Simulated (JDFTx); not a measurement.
## MoS₂: band-structure run

- system: MoS₂ (6 atoms in the cell)
- method: Kohn-Sham DFT of a periodic cell, PBEsol, PseudoDojo-SR-PBEsol-0.4.1-standard, no spin polarisation (JDFTx 1.7.0 (patched build))

The structure derives from an entry of the Crystallography Open Database.

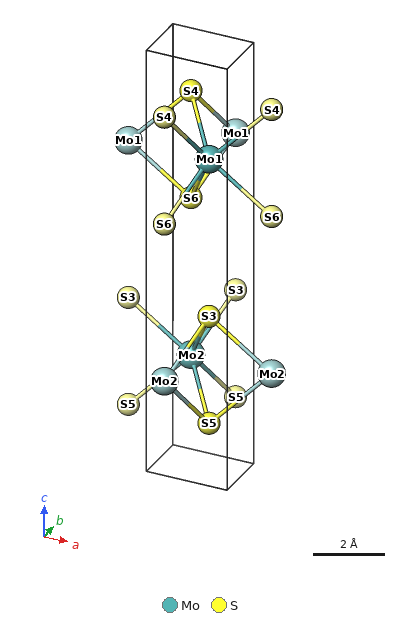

**Figure 1.** The structure as given in the input (ball-and-stick view of the cell of the calculation, seen slightly off an axis; neighbours outside the cell are drawn fainter; atoms are numbered from 1 in the order of the input). An atom can appear more than once, as a periodic image.

**Input**
```
lattice \
    5.9885420889    -2.9942710445     0.0000000000 \
    0.0000000000     5.1862295807     0.0000000000 \
    0.0000000000     0.0000000000    23.2889847599
coords-type Lattice
ion Mo     0.6666666667     0.3333333333     0.7500000000 1
ion Mo     0.3333333333     0.6666666667     0.2500000000 1
ion S      0.6666666667     0.3333333333     0.3770000000 1
ion S      0.3333333333     0.6666666667     0.8770000000 1
ion S      0.6666666667     0.3333333333     0.1230000000 1
ion S      0.3333333333     0.6666666667     0.6230000000 1

ion-species pseudo/Mo.upf
ion-species pseudo/S.upf
elec-cutoff 40 320
elec-ex-corr gga-PBEsol
elec-smearing Fermi 0.0018374661
elec-n-bands 34
electronic-minimize nIterations 30 energyDiffThreshold 1e-06
davidson-band-ratio 1.3
forces-output-coords Cartesian
include path.kpoints
symmetries none
fix-electron-density run.$VAR

dump-name bands.$VAR
dump End Ecomponents EigStats BandEigs Kpoints Forces
```

**File path.kpoints**
```
kpoint +0.0000000000 +0.0000000000 +0.0000000000 0.020000000000
kpoint +0.0714285714 +0.0000000000 +0.0000000000 0.020000000000
kpoint +0.1428571429 +0.0000000000 +0.0000000000 0.020000000000
kpoint +0.2142857143 +0.0000000000 +0.0000000000 0.020000000000
kpoint +0.2857142857 +0.0000000000 +0.0000000000 0.020000000000
kpoint +0.3571428571 +0.0000000000 +0.0000000000 0.020000000000
kpoint +0.4285714286 +0.0000000000 +0.0000000000 0.020000000000
kpoint +0.5000000000 +0.0000000000 +0.0000000000 0.020000000000
kpoint +0.4583333333 +0.0833333333 +0.0000000000 0.020000000000
kpoint +0.4166666667 +0.1666666667 +0.0000000000 0.020000000000
kpoint +0.3750000000 +0.2500000000 +0.0000000000 0.020000000000
kpoint +0.3333333333 +0.3333333333 +0.0000000000 0.020000000000
kpoint +0.2962962963 +0.2962962963 +0.0000000000 0.020000000000
kpoint +0.2592592593 +0.2592592593 +0.0000000000 0.020000000000
kpoint +0.2222222222 +0.2222222222 +0.0000000000 0.020000000000
kpoint +0.1851851852 +0.1851851852 +0.0000000000 0.020000000000
kpoint +0.1481481481 +0.1481481481 +0.0000000000 0.020000000000
kpoint +0.1111111111 +0.1111111111 +0.0000000000 0.020000000000
kpoint +0.0740740741 +0.0740740741 +0.0000000000 0.020000000000
kpoint +0.0370370370 +0.0370370370 +0.0000000000 0.020000000000
kpoint +0.0000000000 +0.0000000000 +0.0000000000 0.020000000000
kpoint +0.0000000000 +0.0000000000 +0.5000000000 0.020000000000
kpoint +0.0625000000 +0.0000000000 +0.5000000000 0.020000000000
kpoint +0.1250000000 +0.0000000000 +0.5000000000 0.020000000000
kpoint +0.1875000000 +0.0000000000 +0.5000000000 0.020000000000
kpoint +0.2500000000 +0.0000000000 +0.5000000000 0.020000000000
kpoint +0.3125000000 +0.0000000000 +0.5000000000 0.020000000000
kpoint +0.3750000000 +0.0000000000 +0.5000000000 0.020000000000
kpoint +0.4375000000 +0.0000000000 +0.5000000000 0.020000000000
kpoint +0.5000000000 +0.0000000000 +0.5000000000 0.020000000000
kpoint +0.4666666667 +0.0666666667 +0.5000000000 0.020000000000
kpoint +0.4333333333 +0.1333333333 +0.5000000000 0.020000000000
kpoint +0.4000000000 +0.2000000000 +0.5000000000 0.020000000000
kpoint +0.3666666667 +0.2666666667 +0.5000000000 0.020000000000
kpoint +0.3333333333 +0.3333333333 +0.5000000000 0.020000000000
kpoint +0.3030303030 +0.3030303030 +0.5000000000 0.020000000000
kpoint +0.2727272727 +0.2727272727 +0.5000000000 0.020000000000
kpoint +0.2424242424 +0.2424242424 +0.5000000000 0.020000000000
kpoint +0.2121212121 +0.2121212121 +0.5000000000 0.020000000000
kpoint +0.1818181818 +0.1818181818 +0.5000000000 0.020000000000
kpoint +0.1515151515 +0.1515151515 +0.5000000000 0.020000000000
kpoint +0.1212121212 +0.1212121212 +0.5000000000 0.020000000000
kpoint +0.0909090909 +0.0909090909 +0.5000000000 0.020000000000
kpoint +0.0606060606 +0.0606060606 +0.5000000000 0.020000000000
kpoint +0.0303030303 +0.0303030303 +0.5000000000 0.020000000000
kpoint +0.0000000000 +0.0000000000 +0.5000000000 0.020000000000
kpoint +0.5000000000 +0.0000000000 +0.5000000000 0.020000000000
kpoint +0.5000000000 +0.0000000000 +0.0000000000 0.020000000000
kpoint +0.3333333333 +0.3333333333 +0.0000000000 0.020000000000
kpoint +0.3333333333 +0.3333333333 +0.5000000000 0.020000000000
```

Hardware: 1 thread of Arm Neoverse V1, 24 GiB of memory available, shared host.

Launched with:
```bash
jdftx -c 1 -i bands.in -o bands.out
```

**Output**
```
*************** JDFTx 1.7.0 (patched build) ***************

Input parsed successfully to the following command list (including defaults):
[... the input with its defaults ...]

---------- Initializing the Grid ----------
R =
[      5.98854     -2.99427            0  ]
[            0      5.18623            0  ]
[            0            0       23.289  ]
unit cell volume = 723.308
G =
[     1.0492   0.605757         -0  ]
[          0    1.21151          0  ]
[          0         -0   0.269792  ]
Minimum fftbox size, Smin = [  52  52  188  ]
Chosen fftbox size, S = [  54  54  192  ]

---------- Initializing tighter grid for wavefunction operations ----------
R =
[      5.98854     -2.99427            0  ]
[            0      5.18623            0  ]
[            0            0       23.289  ]
unit cell volume = 723.308
G =
[     1.0492   0.605757         -0  ]
[          0    1.21151          0  ]
[          0         -0   0.269792  ]
Minimum fftbox size, Smin = [  36  36  136  ]
Chosen fftbox size, S = [  36  36  140  ]

---------- Exchange Correlation functional ----------
Initalized PBEsol GGA exchange.
Initalized PBEsol GGA correlation.

---------- Setting up pseudopotentials ----------
Width of ionic core gaussian charges (only for fluid interactions / plotting) set to 0

Reading pseudopotential file 'pseudo/Mo.upf':
  'Mo' pseudopotential, 'PBESOL' functional
  Generated using ONCVPSP code by D. R. Hamann
  14 valence electrons, 4 orbitals, 6 projectors, 1001 radial grid points, with lMax = 2
    4S    l: 0   occupation:  2.0   eigenvalue: -2.363064
    4P    l: 1   occupation:  6.0   eigenvalue: -1.413234
    4D    l: 2   occupation:  5.0   eigenvalue: -0.138516
    5S    l: 0   occupation:  1.0   eigenvalue: -0.151378
  Core radius for overlap checks: 1.35 bohrs.

Reading pseudopotential file 'pseudo/S.upf':
  'S' pseudopotential, 'PBESOL' functional
  Generated using ONCVPSP code by D. R. Hamann
  6 valence electrons, 2 orbitals, 6 projectors, 1001 radial grid points, with lMax = 2
    3S    l: 0   occupation:  2.0   eigenvalue: -0.631879
    3P    l: 1   occupation:  4.0   eigenvalue: -0.256451
  Core radius for overlap checks: 1.58 bohrs.

Initialized 2 species with 6 total atoms.

Folded 50 k-points by 1x1x1 to 50 k-points.

---------- Setting up k-points, bands, fillings ----------
No reducable k-points.
Computing the number of bands and number of electrons
Calculating initial fillings.
nElectrons:  52.000000   nBands: 34   nStates: 50

----- Setting up reduced wavefunction bases (one per k-point) -----
average nbasis = 8745.360 , ideal nbasis = 8739.919

---------- Setting up ewald sum ----------
Optimum gaussian width for ewald sums = 2.656599 bohr.
Real space sum over 1183 unit cells with max indices [  6  6  3  ]
Reciprocal space sum over 3751 terms with max indices [  5  5  15  ]

---------- Allocating electronic variables ----------
Reading n from file 'run.n' ... done
Initializing wave functions:  linear combination of atomic orbitals

----------- Band structure minimization -------------
Minimization will be done independently for each quantum number.

---- Minimization of quantum number:     0  [ +0.0000000 +0.0000000 +0.0000000 ]  0.040000000 ----
BandDavidson: Iter:   0  Eband: -0.055063776068924
BandDavidson: Iter:   1  Eband: -0.062465956830897  dEband: -7.402181e-03
BandDavidson: Iter:   2  Eband: -0.063725490761248  dEband: -1.259534e-03
BandDavidson: Iter:   3  Eband: -0.064043406798753  dEband: -3.179160e-04
[... 734 lines of inner loops ...]
BandDavidson: Iter:  10  Eband: -0.074504688094366  dEband: -1.643451e-06
BandDavidson: Iter:  11  Eband: -0.074505510700720  dEband: -8.226064e-07
BandDavidson: Converged (dEband<1.000000e-06)
	FillingsUpdate:  mu: +0.417016138  nElectrons: 52.000000

Dumping 'bands.eigStats' ...
	eMin: -1.856414 at state 21 ( [ +0.000000 +0.000000 +0.500000 ] spin 0 )
	HOMO: +0.401220 at state 20 ( [ +0.000000 +0.000000 +0.000000 ] spin 0 )
	mu  : +0.417016
	LUMO: +0.431949 at state 15 ( [ +0.185185 +0.185185 +0.000000 ] spin 0 )
	eMax: +0.561244 at state 12 ( [ +0.296296 +0.296296 +0.000000 ] spin 0 )
	HOMO-LUMO gap: +0.030729
	Optical gap  : +0.061022 at state 11 ( [ +0.333333 +0.333333 +0.000000 ] spin 0 )
Done!
```

**Key numbers**

```csv
quantity,value
outcome,converged
space group (tolerance 0.01 Å),P6₃/mmc (194)
electrons treated,52
gap on the band path,0.84 eV
wall time,3.7 min
peak memory,0.37 GiB
```

**Notes**

Points of doubt noted for this run: coarse mesh. The k-point mesh is coarse for a cell of this size, so the results may not be converged.
